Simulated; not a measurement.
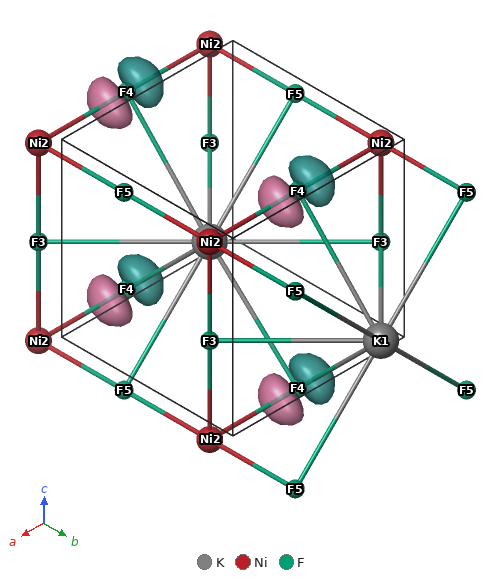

KNiF$_{3}$: one atom of the 5-atom cell (and its periodic copies) was moved a little. Density after less density before, teal at +0.4 and pink at −0.4 e/Å³, seen along [111]; cell a = 4.00 Å, b = 4.00 Å, c = 4.00 Å, α = 90.00°, β = 90.00°, γ = 90.00°. The lobes lie largely inside the PAW sphere, where the density is a smoothed one.

Space group Pm-3m; spin-polarised. Net moment 2.0 μB in the 5-atom cell of the calculation; not all magnetic orders were tried.

These are results of DFT PBEsol, scalar-relativistic, plane waves, PAW, not measurements.

Find the displaced atom and its direction.

F4 moved towards the teal lobe, up and to the right in the picture. In the run the shift was 0.05 Å roughly along [−2 1 1] in the axes of the cell drawn.

How much does the computed force on the atom change?

The force on it changes by 0.38 eV/Å along the move, against it: a stiffness of about 7.7 eV/Å² for this sublattice shift.

Time and hardware: of two timed runs behind this (inputs of 5 atoms), the shorter took 40 s of wall time and the longer 2.3 min, on 2 threads of Intel Xeon at 2.5 GHz (Skylake/Cascade Lake). The hosts were shared with other jobs. The program was a development build.
